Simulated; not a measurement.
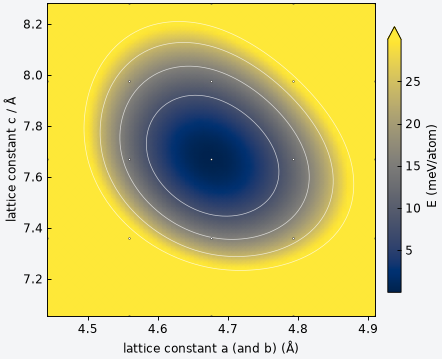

CdTe (P6_3mc, No. 186; 4 atoms in the cell). The energy is mapped over the lattice constants a and c of the conventional cell. Coordinates scanned: (1) lattice constant a (and b); (2) lattice constant c. Nothing is relaxed (fractional coordinates fixed). Grid: 5 × 5 points. All energies are given in meV/atom relative to the lowest grid point. The calculation used DFT PBE, scalar-relativistic, plane waves, PAW. Settings: cutoff 420 eV, k-mesh 9×9×4 in the order of the run's cell vectors, gaussian smearing 0.05 eV, no spin polarisation.

The picture shows a smooth colour map with a few white contour lines, dots at the grid points, one colour for all values above the top of the scale. Between grid points the surface is interpolated.

> Where is the minimum, and how stiff is the well along each coordinate?

The interpolated minimum is at lattice constant a (and b) ≈ 4.676 Å, lattice constant c ≈ 7.669 Å. The curvatures there are about 7.5 eV/Å² and 1.2 eV/Å², with a cross term of about 0.7 eV/Å² (per cell of 4 atoms). Round the minimum the valley is somewhat tilted: raising lattice constant a (and b) shifts the best value of lattice constant c downwards (coupling k₁₂/√(k₁₁k₂₂) about 0.2).

PAW datasets: the set soft_1.

Time and hardware: the run behind this (4 atoms in its input) needed 16 min of wall time on one thread of Arm Neoverse N1. The command was `dft run input.yaml --threads 1 --pin off --max-ram 2048MiB --backend cpu --events-out ev --progress --plain --runs-dir out`. The host was shared, and the program was a development build.
